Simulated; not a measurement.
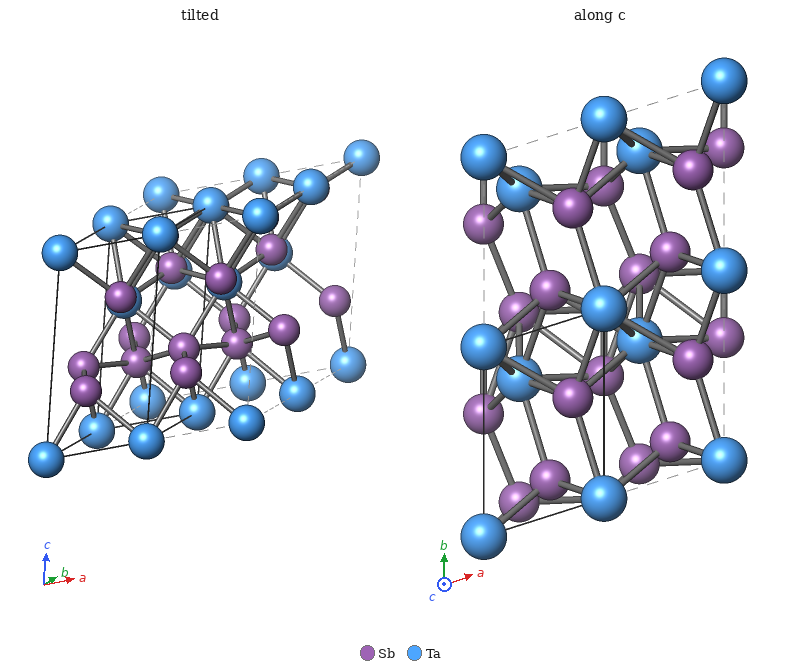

We look at a ball-and-stick model of the crystal slightly off an axis and along the c axis. The structure is repeated 2×2×1 times; solid lines mark one unit cell.

TaSb$_{2}$, a = 3.69 Å, b = 5.49 Å, c = 7.51 Å, α = 78.59°, β = 75.77°, γ = 70.36°.

Electronic-structure method: DFT PBE, scalar-relativistic, plane waves, PAW. Parameters: a basis cut at 420 eV, k-points about 0.23 Å⁻¹ apart, Gaussian smearing of 0.05 eV, no spin polarisation.

> Is it conducting or gapped at this level?

No gap: in this calculation bands cross the Fermi level.

> Under what pressure is the structure?

The computed pressure is 0.2 GPa (compressed: it would expand).

Starting structure: a structure listed in the Materials Project. The cell was then strained or its atoms displaced on purpose. It was run through an electronic-structure code as a DFT input.

At this level of theory the run's own cell isn't at rest (forces up to 1.1 eV/Å), so its distances can differ from those at equilibrium, the more so the softer the solid.

Time and hardware: the PBE single point behind this (6 atoms in its input) took 12 s of wall time on 4 threads of Arm Neoverse V2, with a peak memory of 0.73 GiB. The host was shared, so the time is rough. The program was a development build.
